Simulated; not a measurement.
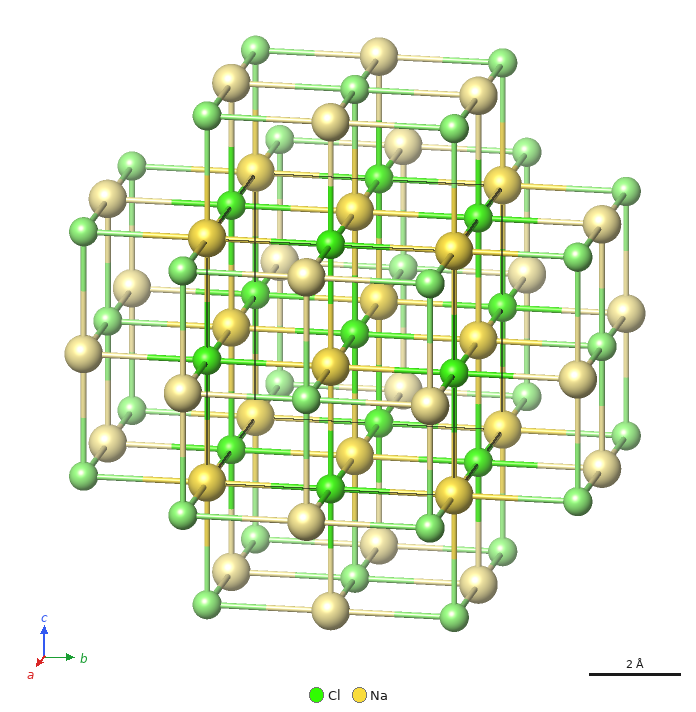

Ball-and-stick representation of a periodic structure, projected slightly off an axis. The outline marks the drawn cell (a repeat of the simulation cell). The bonded neighbours beyond the faces are included, in fainter colours.

NaCl, a = 5.605 Å, b = 5.568 Å, c = 5.605 Å, α = 90.00°, β = 90.00°, γ = 90.00°. Strictly the space group is I4/mmm (No. 139, within 0.01 Å). It is a distorted form of a face-centred cubic structure, space group Fm-3m (No. 225) within 0.25 Å: rock salt (NaCl type). Origin of the cell: a structure based on an entry of the Crystallography Open Database. The cell was then strained or its atoms displaced on purpose. It went into a calculation with the program.

This one geometry was computed with an electronic-structure code (DFT, plane waves, PAW) at three levels of theory: r2SCAN, PBE and HSE06. It was relaxed with r2SCAN and then strained.

How does the band gap change with the level of theory?

Answer. PBE: a gap of 5.20 eV, direct; r2SCAN: a gap of 6.00 eV, direct; HSE06: a gap of 6.59 eV, direct.

Collect the results in a table.

Answer.
| level | cutoff (eV) | k-mesh of the run's cell | gap (eV) | pressure (GPa) |
| --- | --- | --- | --- | --- |
| r2SCAN | 500 | 8×8×8 | 6.00 | 0.2 |
| PBE | 420 | 8×8×8 | 5.20 | 1.5 |
| HSE06 | 420 | 6×6×6 | 6.59 | 0.9 |

Gaps are taken on the k-mesh, the band path or extra points of each run.

Wall times with 2 atoms in the input: PBE single point, 0.61 s; r2SCAN single point, 1.4 s; HSE06 single point, 17 s. They ran on 4 threads of Arm Neoverse V2. Launch command: `dft run input.yaml --threads 4 --pin off --max-ram 5529MiB --backend cpu --events-out ev --progress --plain --runs-dir out`. This isn't a like-for-like benchmark. The hosts were shared, so the times are rough. The program was a development build.
